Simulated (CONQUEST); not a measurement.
# A series of single points on AlAs

System: AlAs (P6₃mc, 8 atoms in the cell).
Method: Kohn-Sham DFT of a periodic cell, PBEsol, PseudoDojo NC PBEsol, no spin polarisation (CONQUEST 1.3).

The 7 runs differ only in the geometry, by an even scaling of the cell at fixed fractional positions. The structure derives from a Materials Project entry.

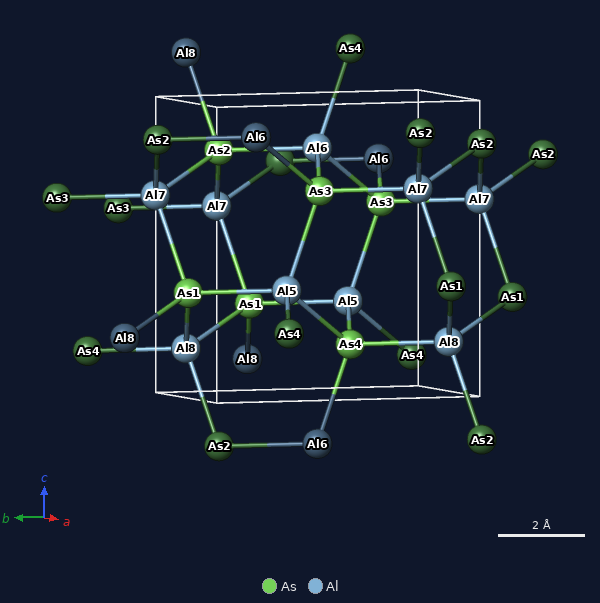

Figure 1. The structure of run 4 (ball-and-stick view of the cell of the calculation, seen at an oblique angle; neighbours outside the cell are drawn fainter; atoms are numbered from 1 in the order of the input). An atom can appear more than once, as a periodic image.

## Input of run 4
```
IO.Title AlAs
IO.Coordinates coords.dat
IO.FractionalAtomicCoords T
IO.Iprint 2
IO.Iprint_init 1
General.NumberOfSpecies 2
General.PseudopotentialType hamann
AtomMove.TypeOfRun static
AtomMove.FullStress T
Grid.PointsAlongX 40
Grid.PointsAlongY 64
Grid.PointsAlongZ 72
DM.SolutionMethod diagon
Diag.MPMesh T
Diag.GammaCentred T
Diag.MPMeshX 7
Diag.MPMeshY 4
Diag.MPMeshZ 4
Diag.kT 0.00183747
minE.SCTolerance 1e-6
SC.MaxIters 100
IO.AtomChargeOutput T
%block ChemicalSpeciesLabel
1 74.920 As
2 26.980 Al
%endblock
```

Command:
```bash
OMP_NUM_THREADS=1 Conquest
```

Lattice vectors (Å) and fractional positions of run 4:
```
   4.002394    0.000000    0.000000
   0.000000    6.577805    0.000000
   0.000000    0.000000    6.932350
As  0.000000  0.875317  0.333333
As  0.500000  0.875317  0.833333
As  0.000000  0.375317  0.666667
As  0.500000  0.375317  0.166667
Al  0.000000  0.500683  0.333333
Al  0.500000  0.500683  0.833333
Al  0.000000  0.000683  0.666667
Al  0.500000  0.000683  0.166667
```

Run 5 has the same physical settings and fractional positions; its lattice vectors (Å) are:
```
   4.028901    0.000000    0.000000
   0.000000    6.621368    0.000000
   0.000000    0.000000    6.978261
```

## Results, with one run withheld

```csv
run,volume per atom (Å³),"free energy per atom, from the lowest run given (meV)",pressure (GPa),gap on the mesh (eV)
1,21.445,27.75,6.08,1.61
2,21.901,13.47,4.01,1.63
3,22.357,4.47,2.36,1.65
4,22.813,0.00,0.82,1.66
5,23.270,?,?,?
6,23.726,3.53,−1.98,1.62
7,24.182,10.72,−3.05,1.56
```

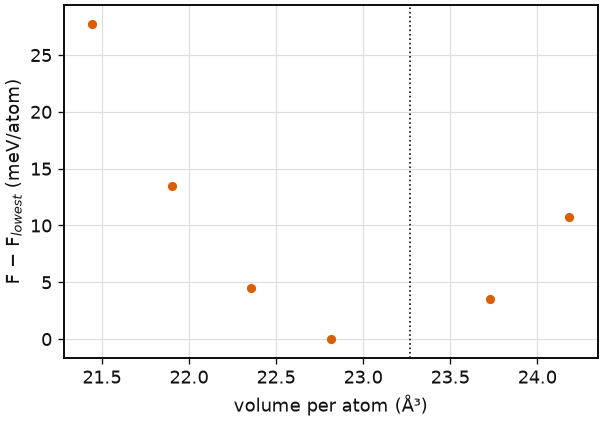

Figure 2. Free energy per atom of the runs given; the dotted line marks run 5.

What should run 5 give?

A cubic polynomial in V^(−2/3) (the Birch–Murnaghan form), fitted to the 6 runs given, misses them by at most 0.04 meV per atom. With x = V^(−2/3) − 0.12472 Å⁻², it reads F = 0.67124 + 1946 x + 7.5775e+05 x² − 3.6636e+05 x³ (meV per atom). At run 5 it gives −0.15 meV per atom, and the run itself gives −0.26. The slope of the fit gives a pressure −dF/dV of −0.64 GPa there, and the run prints −0.61 GPa. The fit has its minimum at 23.059 Å³ per atom, where V d²F/dV² gives 71.4 GPa. Cell shape and fractional positions are held, so this is the stiffness under even scaling; the relaxed bulk modulus wasn't computed. The gap on the mesh lies between 1.56 eV (run 7) and 1.67 eV (run 5); run 5 has 1.67 eV. These are gaps of this functional on this mesh, which can miss the band edges; they aren't the measured gap.

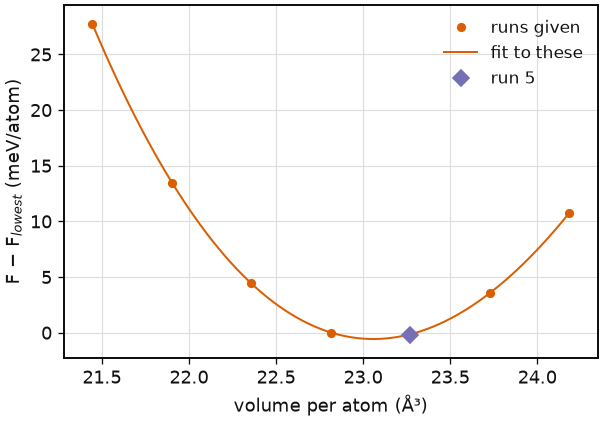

Figure 3. The fit and the withheld run.

## Some lines of the output (run 5)
```
[...]
          DFT Total Energy                 :      -433.068565858422971 Ha
          Free Energy (E-TS)               :      -433.084052728501547 Ha
          DFT Total Energy                 :      -433.081530064093442 Ha
          Free Energy (E-TS)               :      -433.081920743668149 Ha
          DFT Total Energy                 :      -433.081826605411777 Ha
          Free Energy (E-TS)               :      -433.081839340526813 Ha
          DFT Total Energy                 :      -433.081838008679711 Ha
          Free Energy (E-TS)               :      -433.081838265778458 Ha
          DFT Total Energy                 :      -433.081838204144390 Ha
          Free Energy (E-TS)               :      -433.081838252373700 Ha
          DFT Total Energy                 :      -433.081838215164453 Ha
      | Free Energy as E-TS      =      -433.081838252373700 Ha
      |* DFT total energy        =      -433.081838215164453 Ha
    force: Average pressure:     -0.61120823 GPa
```

Notes: With a small basis of atomic orbitals these values can differ much from converged plane-wave results.

Time and hardware: 7 timed runs behind this (PBEsol equation of state) took 73 to 99 s of wall time each (median 83 s), on one thread of Intel Xeon 6975P-C (Granite Rapids). The hosts were shared with other jobs.
